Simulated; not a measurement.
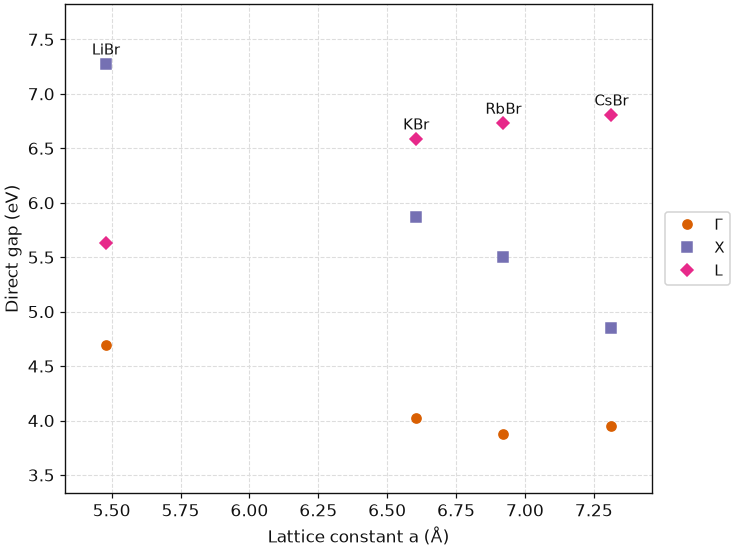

Direct gap at each named k point, for four rocksalt crystals against the lattice constant, each in a cell relaxed with r2SCAN. All by the program with LDA, without spin-orbit coupling, no moments; potentials: built-in PAW set.

How does the value at Γ change from Li to Cs?

LiBr 4.70, KBr 4.02, RbBr 3.88 and CsBr 3.95 eV: it falls by 0.75 eV overall, and RbBr and CsBr lie too close to rank.

| compound | a (Å) | k mesh | Γ (eV) | X (eV) | L (eV) |
| --- | --- | --- | --- | --- | --- |
| LiBr | 5.479 | 8×8×8 | 4.70 | 7.28 | 5.63 |
| KBr | 6.605 | 6×6×6 | 4.02 | 5.87 | 6.59 |
| RbBr | 6.922 | 6×6×6 | 3.88 | 5.50 | 6.73 |
| CsBr | 7.314 | 6×6×6 | 3.95 | 4.85 | 6.81 |

The PAW data sets were made with another functional. LDA, GGA and most meta-GGA functionals understate gaps. Spin-orbit coupling is left out, which matters for Cs and Br. The usual form of CsBr is CsCl-type.

Timing: 4 timed runs behind this (LDA single point; inputs of 2 atoms) took 0.68 to 1.9 s of wall time each, on 2 threads of Arm Neoverse V1 (where recorded). Some hosts were shared, so the times are rough. The program was a development build.
